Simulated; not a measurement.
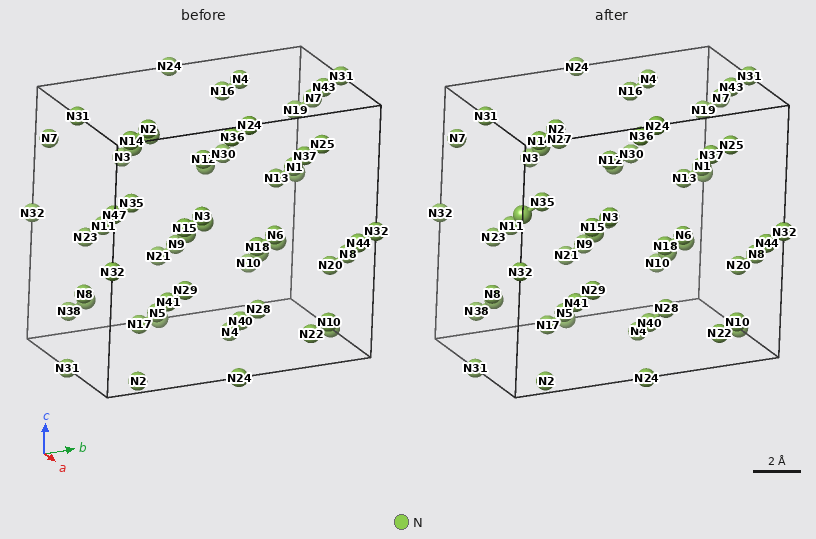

The structure of a defect cell of composition N (cell charge +1) before (left) and after (right) a relaxation, at one scale.

The picture is a ball-and-stick view of the cell of the calculation (origin shifted), seen slightly off an axis.

Case: N vacancy (site f), charge +1, atoms relaxed at the host's cell.

Method: DFT PBEsol, scalar-relativistic, plane waves, PAW. Settings: plane-wave cutoff 420 eV; k-point mesh 2 × 2 × 2; occupations gaussian; smearing width 0.01 eV; mesh shifted by (0.5, 0.5, 0.5); collinear spin; atoms relaxed in a fixed cell; force threshold 0.025 eV/Å; at most 45 steps.

**Describe what moved and what it gained.**

The run was cut off at its time limit before the relaxation converged, so the last structure is only a point on the way. The largest moves, 0.22 Å, are those of N atoms. The lattice vectors keep their values. After 4 accepted moves (6 points after the start) the energy has fallen by 40.0 meV per cell of the calculation. Largest force component: 0.073 eV/Å at the start, 0.41 eV/Å at the end. The line search rejected the trial steps at points 1, 3 of the run, counted from 0. Cost: 7.8 min on 4 threads of Arm Neoverse V2, on a shared host, peak memory 4.3 GiB.

Limits of the set-up: the cell is charged, on a uniform background, and energies carry no finite-size correction.
